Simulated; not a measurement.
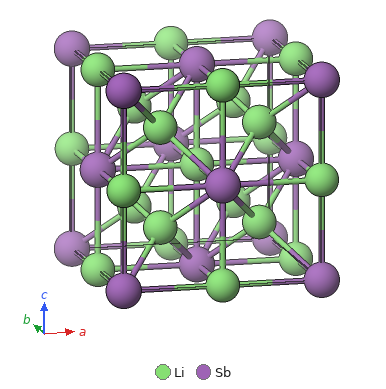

The crystal in a ball-and-stick representation, seen slightly off an axis. The frame is the conventional unit cell; atoms at its boundary are shown with their periodic copies. Cell: a = 6.54 Å, b = 6.54 Å, c = 6.54 Å, α = 90.00°, β = 90.00°, γ = 90.00°.

The starting point was a structure as deposited in the Crystallography Open Database. Earlier steps of the study, as a rule a relaxation of our own, may have changed the cell and positions, so they can lie some per cent off the listed ones. It was run through an electronic-structure code as a DFT input.

Question: Notes on the structure:

Answer: Composition: Li$_{3}$Sb. The lattice is face-centred cubic and the space group Fm-3m (No. 225). The prototype is D0₃ (BiF₃ or Fe₃Al type). Content of the cell: 12 Li, 4 Sb (Z = 4). The coordination shell of Sb holds 14 Li at about 2.8 to 3.3 Å. The bonds build a three-dimensional framework.

Method used: unnamed code, DFT r2SCAN, scalar-relativistic, plane waves, PAW. It ran with plane waves to 500 eV, k-points about 0.17 Å⁻¹ apart, Gaussian smearing of 0.05 eV, no spin polarisation.

Question: What does the calculation say: metal or gapped?

Answer: A semiconductor at this level, with a gap of 1.10 eV, indirect.

Question: What charge does Bader's analysis assign to each element?

Answer: Li +0.86 e; Sb -2.58 e.

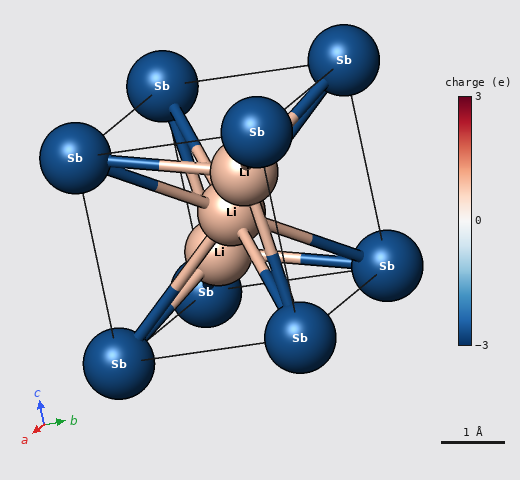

The atoms coloured by those charges. The run's cell of 4 atoms is drawn, so axes and origin can differ from the first picture.

Question: Does this geometry sit at a stationary point of the energy?

Answer: Yes. All forces vanish to within 0.01 eV/Å. The pressure is 0.0 GPa, close to zero.

Timing: the r2SCAN single point behind this (4 atoms in its input) took 12 s of wall time on 4 threads of Arm Neoverse V2, with a peak memory of 0.61 GiB. The command was `dft run input.yaml --threads 4 --pin off --max-ram 7168MiB --backend cpu --events-out ev --progress --plain --runs-dir out`. The host was shared, so the time is rough. The program was a development build.
